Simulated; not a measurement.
## Electronic structure of LaAlO$_{3}$ in real space

```
La Al O
1.0
     5.38641    0.00000    0.00000
    -2.69321    4.66477    0.00000
     0.00000    0.00000   13.19070
La Al O
6 6 18
Direct
  0.66667 0.33333 0.08333
  0.33333 0.66667 0.41667
  0.00000 0.00000 0.75000
  0.00000 0.00000 0.25000
  0.66667 0.33333 0.58333
  0.33333 0.66667 0.91667
  0.33333 0.66667 0.16667
  0.00000 0.00000 0.50000
  0.66667 0.33333 0.83333
  0.00000 0.00000 0.00000
  0.66667 0.33333 0.33333
  0.33333 0.66667 0.66667
  0.17827 0.84493 0.08333
  0.84493 0.17827 0.41667
  0.51160 0.51160 0.75000
  0.66667 0.82173 0.08333
  0.33333 0.15507 0.41667
  0.00000 0.48840 0.75000
  0.15507 0.33333 0.08333
  0.82173 0.66667 0.41667
  0.48840 0.00000 0.75000
  0.48840 0.48840 0.25000
  0.15507 0.82173 0.58333
  0.82173 0.15507 0.91667
  0.00000 0.51160 0.25000
  0.66667 0.84493 0.58333
  0.33333 0.17827 0.91667
  0.51160 0.00000 0.25000
  0.17827 0.33333 0.58333
  0.84493 0.66667 0.91667
```

Space group R-3c; computed pressure about 4 GPa in this cell.

Computed with an electronic-structure code, the program Kohn-Sham DFT of a periodic cell, PBE, DFT+U, SSSP precision PAW.

The density is the valence pseudo-density of a PAW calculation; it isn't the true density close to the nuclei.

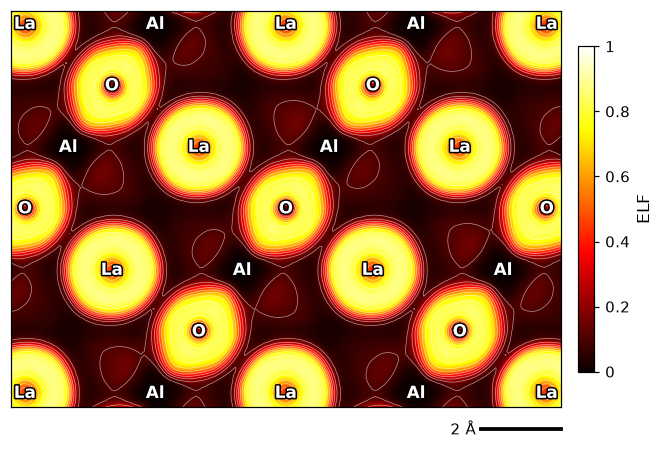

Figure 1. ELF on the (110) plane of the conventional cell.

Describe what can be read from this map.

- The section cuts through La, Al and O sites.
- Al–O (1.91 Å): the ELF peaks at about 0.85 in the valence shell of O, 0.6 Å from its nucleus, and is about 0.75 at the midpoint.
- La–O (2.69 Å): the ELF is about 0.15 at the midpoint; a closed-shell, largely ionic contact.
- The features right at La lie inside the PAW spheres, where the map follows smoothed inner orbitals and isn't to be read closely.

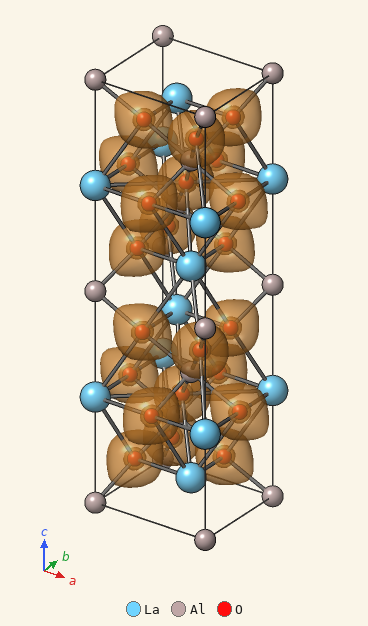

Figure 2. Isosurface of the electron localisation function at 0.7 (orange), seen at an oblique angle. Core shells and regions of very low density are left out. Sticks mark near contacts.

Where are the electrons localised?

The ELF exceeds this value in 18 regions on O in which the atom's valence shell and bonds are merged, counted in one cell of 30 atoms. Any copies at cell faces, edges or corners count once. Profiles from the grid: La–O (2.63 Å): the ELF is about 0.15 at the midpoint (a closed-shell, largely ionic contact).

Metal or insulator at this level of theory?

It is gapped, with a Kohn–Sham gap of 3.2 eV on the k-point mesh (the band edges may lie off the mesh, which would make the gap smaller).

The run behind this (10 atoms in its input) took 35 s (wall time) on 4 threads of Arm Neoverse V2, with a peak memory of 3 GiB. Launch command: `dft run input.yaml --threads 4 --pin off --max-ram 10240MiB --backend cpu --events-out ev --progress --plain --runs-dir out`. The host was shared with other jobs. The program was a development build.
